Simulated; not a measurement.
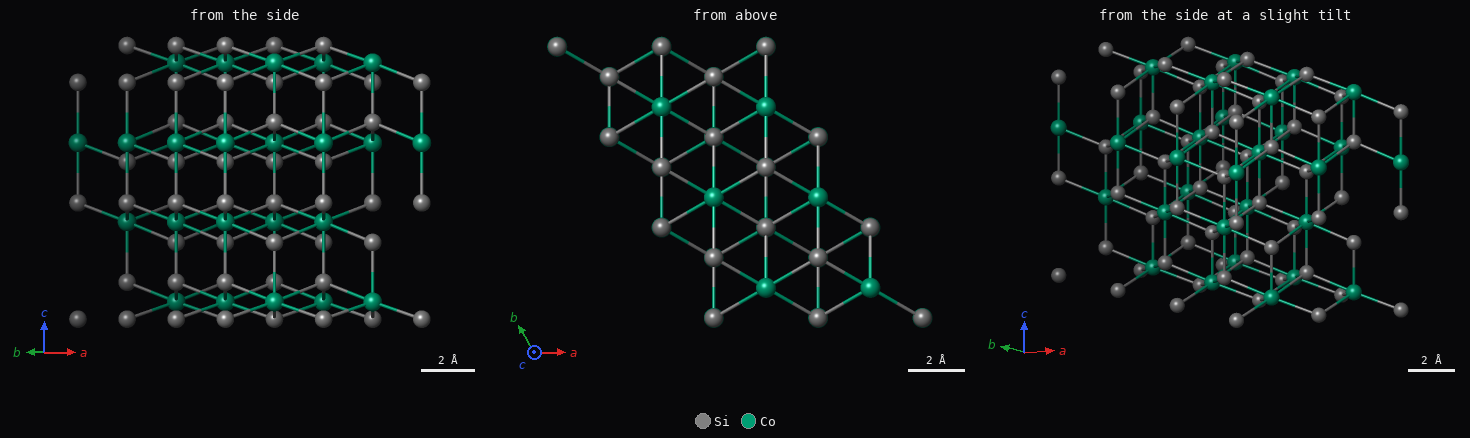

A ball-and-stick picture of a periodic slab, seen from the side, from above and from the side at a slight tilt. The surface normal points up in side views; the vacuum is left out. 2×3 cells are drawn in the plane, with atoms at the edges repeated.

The cell holds 4 Co, 8 Si. The slab was cut from bulk CoSi2 (Fm-3m).

What do the upper and lower surfaces expose?

The top face ends in Si, the bottom face in Si. The two faces are alike.

What is its extent along the surface normal?

About 10 Å from the lowest to the highest atom.

What is the order of the atomic planes, starting from the top?

Twelve planes: Si / Co / Si / Si / Co / Si / Si / Co / Si / Si / Co / Si.

Name the surface by its Miller indices.

(1 1 1).

Method used: DFT PBEsol, scalar-relativistic, plane waves, PAW. It ran with E_cut = 420 eV, k-points on a 9×9×1 grid, Gaussian smearing of 0.1 eV, no spin polarisation (a spin-restricted run, not always the ground state).

What work functions does the calculation give?

5.07 eV on both faces.

Origin of the cell: a structure based on an entry of the Crystallography Open Database, from which, or from its relaxed cell, a slab was cut. The atoms were relaxed in a fixed cell with DFT PBEsol, scalar-relativistic, plane waves, PAW.

Run time: the PBEsol relaxation behind this (12 atoms in its input) needed 32 s on 2 threads of AMD EPYC 9R45 (Zen 5), with a peak memory of 0.76 GiB. Command: `dft run input.yaml --threads 2 --pin off --max-ram 5120MiB --backend cpu --events-out ev --progress --plain --runs-dir out`. The host was shared, so the time is rough. The program was a development build.
